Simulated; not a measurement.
**Al$_{3}$GaN$_{4}$: density, localisation and related maps**

```
Al Ga N
1.0
     0.00000    4.40124    4.40124
     0.00000   -4.40124    4.40124
     4.40124    0.00000    0.00000
Al Ga N
6 2 8
Cartesian
  2.2006 -2.2536 4.4012
  2.2006 2.1476 4.4012
  2.2006 0.0000 2.1476
  2.2006 0.0000 6.5489
  0.0000 -2.1476 2.2537
  0.0000 2.2537 2.2537
  0.0000 0.0000 0.0000
  0.0000 0.0000 4.4012
  3.2765 -1.1419 5.5087
  3.2765 3.2593 5.5087
  3.2765 1.1075 3.2593
  3.2765 1.1075 7.6606
  1.1592 -1.1075 3.2938
  1.1592 3.2938 3.2938
  1.0903 1.1419 1.1419
  1.0903 1.1419 5.5431
```

Space group Cm; a cell that goes back to a database of computed crystals (as listed there, or changed since), not necessarily the ambient phase; not relaxed (largest force 0.9 eV/Å).

Computed with DFT r2SCAN, scalar-relativistic, plane waves, PAW.

The density is the valence pseudo-density of a PAW calculation; it isn't the true density close to the nuclei.

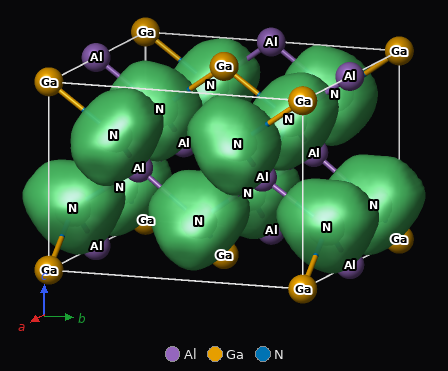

Figure 1. Isosurface of the electron localisation function at 0.65 (green), seen slightly off an axis. Only the valence region is drawn (cores and ρ < 0.01 e/Å³ removed). Sticks mark near contacts.

Q: Where are the electrons localised?

A: The ELF exceeds this value in eight regions on N in which the atom's valence shell and bonds are merged, counted in one cell of 16 atoms. Any copies at cell faces, edges or corners count once. Profiles from the grid: Al–N (1.87 Å): the ELF peaks at about 0.90 between the atoms: a shared but strongly polarised pair. Ga–N (1.95 Å): the ELF peaks at about 0.85 in the valence shell of N, 0.7 Å from its nucleus, and is about 0.45 at the midpoint.

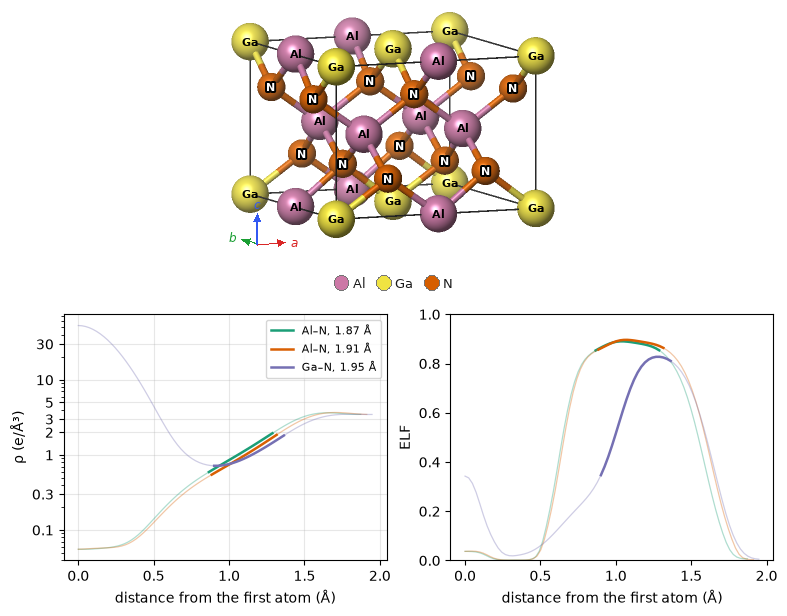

Figure 2. Valence charge density (pseudo) and electron localisation function along straight lines between neighbouring atoms. Thin, pale parts lie inside the atomic spheres. The structure is drawn too.

Q: What can be read from the curves?

A: Al–N (1.87 Å): ρ at the midpoint is about 0.72 e/Å³; the ELF peaks at about 0.90 between the atoms: a shared but strongly polarised pair.
Al–N (1.91 Å): the density is about 0.66 e/Å³ at the midpoint; the ELF peaks at about 0.90 between the atoms (a polar covalent bond).
Ga–N (1.95 Å): the density is about 0.74 e/Å³ at the midpoint; the ELF peaks at about 0.85 in the valence shell of N, 0.7 Å from its nucleus, and is about 0.45 at the midpoint.

Q: Metal or insulator at this level of theory?

A: It is gapped, with a Kohn–Sham gap of 4.0 eV on the k-point mesh, an upper bound to the gap of this method.

Run time: a run of the r2SCAN single point behind this (8 atoms in its input) took 29 s on 2 threads of Arm Neoverse V1, with a peak memory of 0.58 GiB. Command: `dft run input.yaml --threads 2 --pin off --max-ram 5120MiB --backend cpu --events-out ev --progress --plain --runs-dir out`. The host was shared, and the program was a development build.
